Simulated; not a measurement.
TaRu: several calculations on one system

**1. Relaxation**

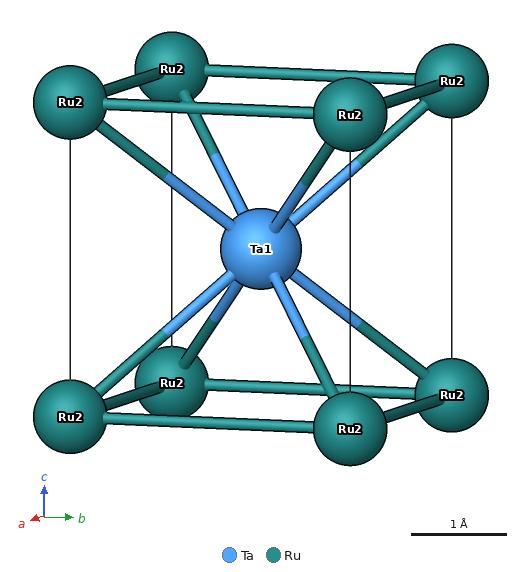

This is the input geometry for a relaxation of a crystal of TaRu (set up in P4/mmm). A ball-and-stick model of the cell of the calculation, seen slightly off an axis.

Case: biaxial strain in the a-b plane of +3.0 %; c and atoms relaxed.

The calculation used an electronic-structure code, DFT r2SCAN, scalar-relativistic, plane waves, PAW.

Input
```yaml
crystal:
  lattice:
    - [3.1346973635, 0.0, 0.0]
    - [0.0, 3.1346973635, 0.0]
    - [0.0, 0.0, 3.3325179836]
  atoms:
    - { symbol: Ta, position: [0.5, 0.5, 0.5] }
    - { symbol: Ru, position: [0.0, 0.0, 0.0] }
basis:
  ecutwfc: 500
kpoints:
  mp_grid: { grid: [18, 18, 16] }
hamiltonian:
  xc: r2scan
scf:
  occupations: { method: gaussian, width: 0.1 }
output:
  forces: true
  stress: true
  eigenvalues: true
relax:
  adjacent_minimum: "off"
  f_tol: 0.008
  max_steps: 40
  cell: { stress_tol: 0.015, fix: [a, b, gamma] }
```

Run as
```bash
dft run input.yaml --threads 1 --pin off --max-ram 2560MiB --backend cpu --events-out ev --progress --plain --runs-dir out
```

### Where does the relaxation end?

The atoms keep their places relative to the cell (all moves are under 0.005 Å). Cell: a = b unchanged at 3.135 Å, c 3.333 → 3.263 Å (−2.1 %). Volume −2.1 %. Near-neighbour distances that change, for instance: Ta1–Ta1 3.333 → 3.263 Å, Ta1–Ru2 2.773 → 2.752 Å. The space group stays P4/mmm (No. 123). The energy falls by 11.0 meV per cell of the calculation in 5 accepted moves (7 points after the start). All forces vanish by symmetry, so only the cell relaxes. The pressure goes from −10.30 to −5.36 GPa. The SCF was repeated twice at an unchanged geometry on a basis and grid sized afresh for the cell, which shifted the energy by 0.3 meV per cell of the calculation at most. Cost: 9.4 min on 1 thread of AMD EPYC (Zen 3), on a shared host, peak memory 0.7 GiB.

The end point in the same view:

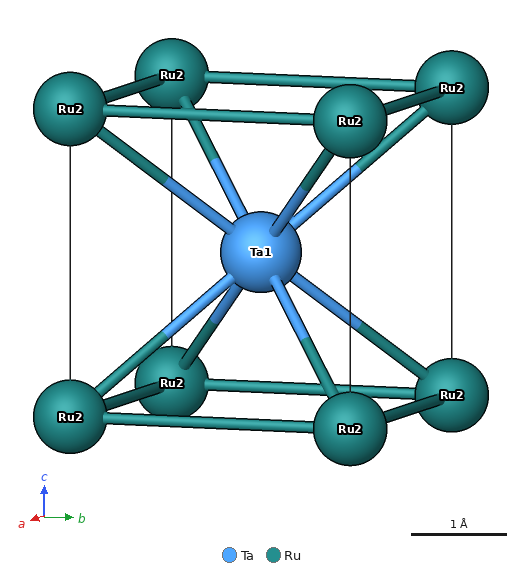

**2. Relaxation**

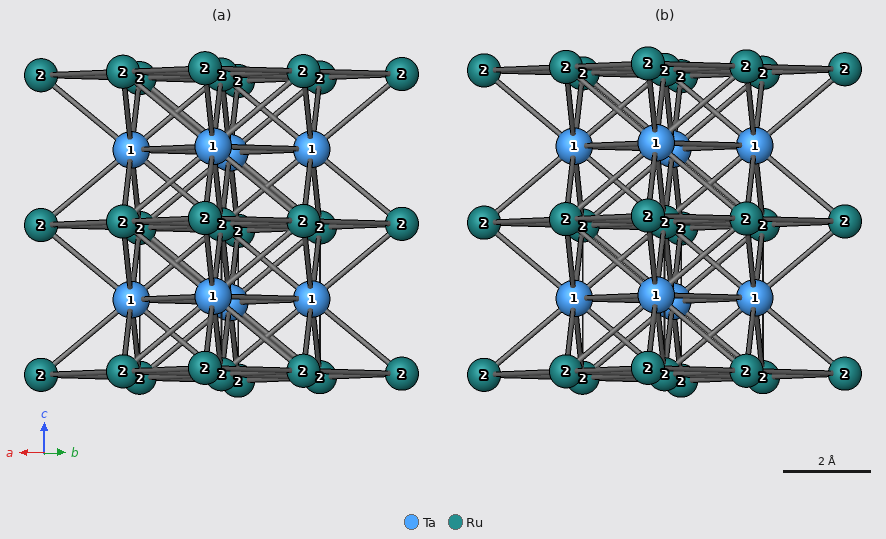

The structure of a crystal of TaRu (set up in P4/mmm) before (left) and after (right) a relaxation, at one scale.

Style: ball-and-stick. Shown: the cell of the calculation, repeated 2 × 2 × 2 with one cell outlined, from a free direction.

Case: biaxial strain in the a-b plane of -3.0 %; c and atoms relaxed.

These are results of an electronic-structure code, DFT r2SCAN, scalar-relativistic, plane waves, PAW, not measurements. Settings: plane-wave cutoff 500 eV; k-point mesh 18 × 18 × 16; occupations gaussian; smearing width 0.1 eV; no spin polarisation; cell relaxed at fixed a, b, gamma; force threshold 0.008 eV/Å; at most 40 steps.

Question: Describe what moved and what it gained.

Answer: After 2 accepted moves (4 points after the start) the energy has fallen by 10.2 meV per cell of the calculation. All forces vanish by symmetry, so only the cell relaxes. The pressure goes from 13.19 to 8.24 GPa. The line search rejected the trial step at point 1 of the run, counted from 0. At 1 point the geometry stayed and the basis and grid were re-selected for the new cell (energy shift of 0.3 meV per cell of the calculation at most each time). No atom moves by more than 0.005 Å relative to the cell. Cell: a = b unchanged at 2.952 Å, c 3.455 → 3.510 Å (+1.6 %). Volume +1.6 %. Some distances before and after: Ta1–Ru2 2.709 → 2.727 Å. The space group stays P4/mmm (No. 123). The run took 6.1 min on 1 thread of AMD EPYC (Zen 3), with other jobs on the host, peak memory 0.69 GiB.

**3. A change**

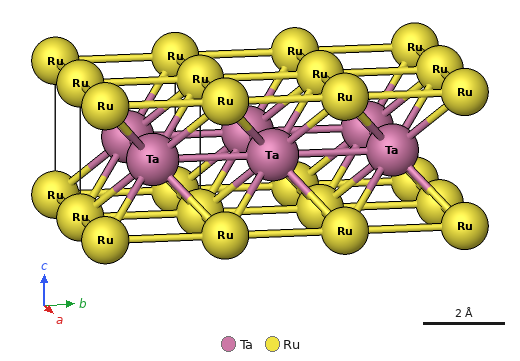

The starting point is a crystal of TaRu (set up in P4/mmm). Style: ball-and-stick. Shown: the cell of the calculation, repeated 2 × 3 × 1 with one cell outlined, slightly off an axis.

Method: DFT r2SCAN, scalar-relativistic, plane waves, PAW. Set-up: plane-wave cutoff 500 eV; k-point mesh 18 × 18 × 16; occupations gaussian; smearing width 0.1 eV; no spin polarisation.

The variant: Biaxial strain in the a–b plane, −1.5 %, is applied. The c axis and the atoms are relaxed.

What does the calculation give for the changed structure?

Answer. Energy change: +9.4 meV per atom. The pressure goes from 0.0 to 3.9 GPa. The principal stresses (compression positive) are 0.0 GPa along c and 5.9 GPa across it. Cell: a = b 3.043 → 2.998 Å (−1.5 %), c 3.394 → 3.452 Å (+1.7 %). Volume −1.3 %. No atom moves by more than 0.005 Å relative to the cell. Near-neighbour distances before and after: Ta–Ta 3.043 → 2.998 Å, Ru–Ru 3.043 → 2.998 Å, Ru–Ta 2.740 → 2.734 Å. The space group stays P4/mmm (No. 123).

The changed structure in the same view:

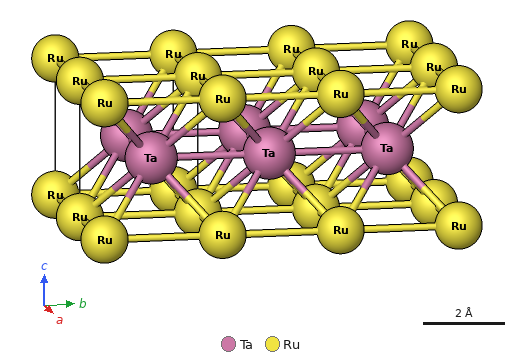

**4. Series**

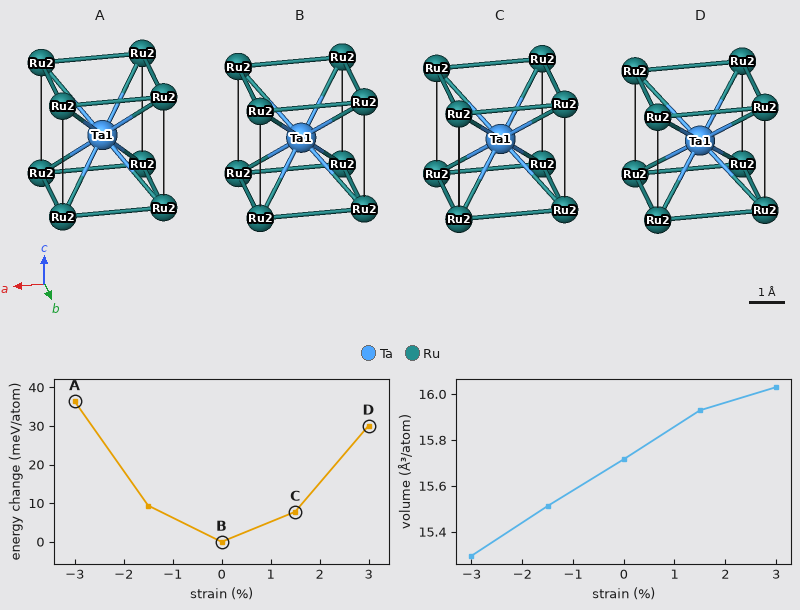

Members of a series of calculations on crystalline TaRu (set up in P4/mmm), marked on the first curve. A ball-and-stick model of the cell of the calculation, seen from a free direction.

Level of theory: DFT r2SCAN, scalar-relativistic, plane waves, PAW. Set-up: plane-wave cutoff 500 eV; k-point mesh 18 × 18 × 16; occupations gaussian; smearing width 0.1 eV; no spin polarisation.

> Which kind of strain is it, and how does the structure respond?

Biaxial strain in the a–b plane, c and atoms relaxed. A (strain −3.0 %): energy change 36.4 meV/atom, volume 15.30 Å³ per atom. B (strain 0.0 %): energy change 0.0 meV/atom, volume 15.72 Å³ per atom. C (strain 1.5 %): energy change 7.8 meV/atom, volume 15.93 Å³ per atom. D (strain 3.0 %): energy change 30.1 meV/atom, volume 16.03 Å³ per atom. The rest compares A with D. Cell: a = b 2.952 → 3.135 Å (+6.2 %), c 3.510 → 3.263 Å (−7.0 %). Volume +4.8 %. Near-neighbour distances before and after: Ta–Ta 2.952 → 3.135 Å, Ru–Ru 2.952 → 3.135 Å, Ru–Ta 2.727 → 2.752 Å.

**5. Scan**

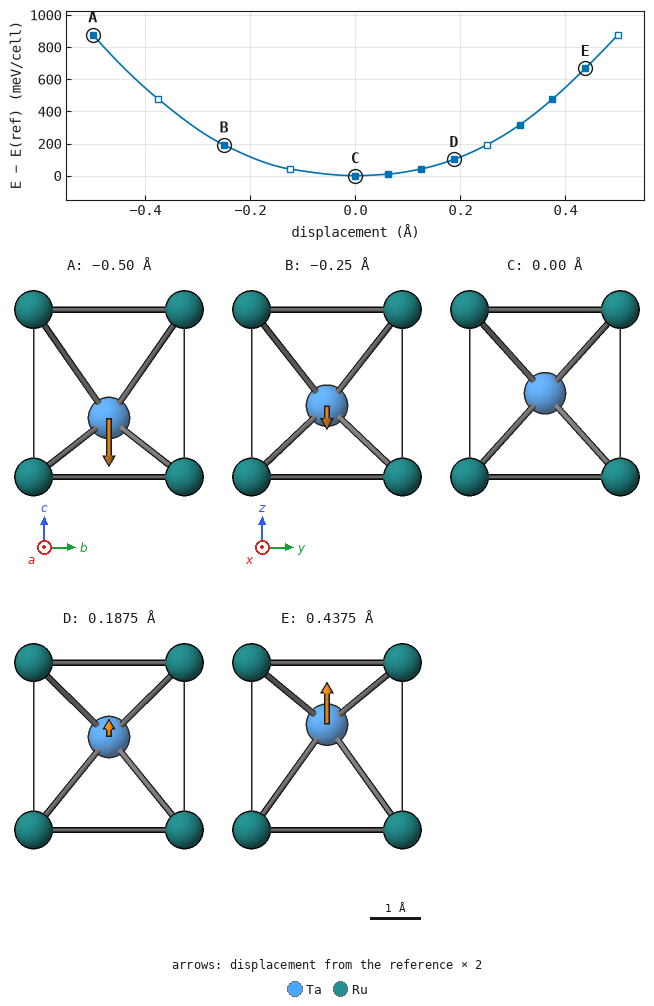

A crystal of TaRu (P4/mmm): the whole Ta sublattice is shifted rigidly, along Cartesian [0 0 1], all else fixed. The lettered frames are marked on the plot. Hollow markers are points alike by symmetry, not computed again. A ball-and-stick model of the cell of the calculation, seen along the a axis. Orange arrows: displacements from the reference.

Computed with DFT r2SCAN, scalar-relativistic, plane waves, PAW. Set-up: plane-wave cutoff 500 eV; k-point mesh 16 × 16 × 14; occupations gaussian; smearing width 0.15 eV; no spin polarisation. Energies (free energies at the smearing named) are counted from the cell as listed in its source, which wasn't relaxed.

> What does the scan show?

The lowest computed point lies at the displacement 0.00 Å (0 meV/cell). The end points stand at 877 meV/cell (−0.50 Å) and 877 meV/cell (0.50 Å). A fit over the points gives a curvature at zero of about 5.3 eV/Å² per cell. The well is symmetric. At the highest point the shortest interatomic distance is 2.47 Å, against 2.74 Å in the reference. The distortion takes the space group from P4/mmm to P4mm.
